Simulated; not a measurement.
System: Co, space group P6_3/mmc (No. 194).

Structure:
```
Co
1.0
     2.47056    0.00000    0.00000
    -1.23528    2.13957    0.00000
     0.00000    0.00000    8.08823
Co
4
Direct
  0.66667 0.33333 0.75000
  0.00000 0.00000 0.50000
  0.33333 0.66667 0.25000
  0.00000 0.00000 0.00000
```

Computed with an electronic-structure code: plane-wave DFT, collinear spins; energies at scaled volumes of the given cell, shape and fractions fixed, counted from the fit's minimum, third-order Birch-Murnaghan fit. Level: BPBE, collinear spin.

```csv
setting,value
k mesh,12×12×4
occupations,Fermi–Dirac
smearing width,0.05 eV
potentials,built-in PAW
wave cutoff,420 eV
density cutoff,1680 eV
```

Predict the energy and pressure against volume. The volume takes the values 10.05, 10.26, 10.47, 10.69, 10.90, 11.12, 11.33 Å³/atom.

A third-order Birch–Murnaghan fit gives V0 = 10.90 Å³/atom, B0 = 210 GPa and B′ = 3.9. The energy is 49.63 meV/atom at volume 10.05 Å³/atom and 10.47 meV/atom at 11.33 Å³/atom; the lowest computed point is at volume 10.90 Å³/atom (0.00 meV/atom). The pressure falls from 20.02 GPa at volume 10.05 Å³/atom to −7.48 GPa at 11.33 Å³/atom, and changes sign near 10.90 Å³/atom.

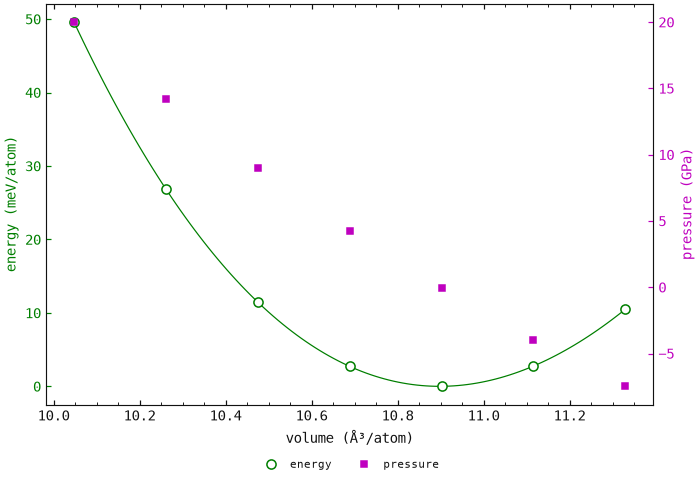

Keep in mind: the functional was run on potentials made for another functional; the atomic fractions, and in a volume scan the shape, are frozen while scaling, which makes layered, chain and framework solids too stiff.

Timing: the BPBE equation of state behind this (4 atoms in its input) took 88 s of wall time on 2 threads of Arm Neoverse V1. The host was shared, so the time is rough. The program was a development build.
